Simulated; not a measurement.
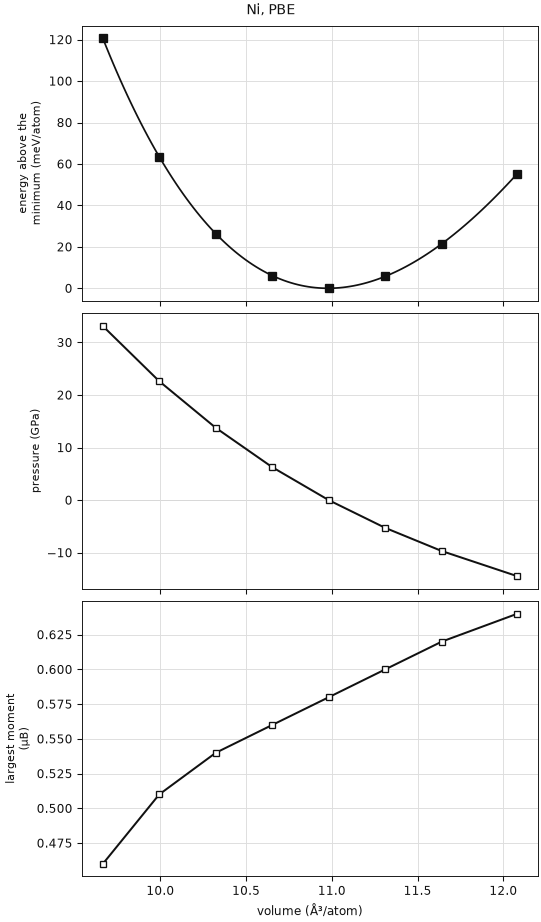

Plotted: energy above the minimum, pressure and largest moment against volume for Ni, space group Im-3m (No. 229).

Cell as given: a = 2.425 Å, b = 2.425 Å, c = 2.425 Å, α = 109.47°, β = 109.47°, γ = 109.47°; 1 atom.

Computed with an electronic-structure code: third-order Birch-Murnaghan fit to density functional energies at scaled volumes of the given relaxed cell, shape and atoms relaxed at each volume (as far as symmetry leaves them free); energies count from the fitted minimum; plane waves with PAW datasets, Γ-centred k mesh. Level: PBE, collinear spin. The state reached is ferromagnetic.

```json
{"setting": "wave cutoff", "value": "420 eV"}
{"setting": "k mesh", "value": "22×22×22"}
{"setting": "occupations", "value": "Gaussian"}
{"setting": "smearing width", "value": "0.1 eV"}
```

What equilibrium volume and bulk modulus follow from the curve?

A third-order Birch–Murnaghan fit gives V0 = 10.98 Å³/atom, B0 = 192 GPa and B′ = 4.8.

Read off the course of the pressure.

It falls from 33.13 GPa at volume 9.664 Å³/atom to −14.46 GPa at 12.080 Å³/atom, and changes sign near 10.98 Å³/atom.

Read off the course of the largest moment.

It rises from 0.46 μB at volume 9.664 Å³/atom to 0.64 μB at 12.080 Å³/atom.

Wall time of the runs, where recorded: PBE single point (7 runs), 9.2 to 10 s each; PBE cell relaxation, 41 s. They ran on one thread of Arm Neoverse V2. Launch command: `dft run input.yaml --threads 1 --pin off --max-ram 2560MiB --backend cpu --events-out ev --progress --plain --runs-dir out`. This isn't a like-for-like benchmark. The hosts were shared with other jobs. The program was a development build.
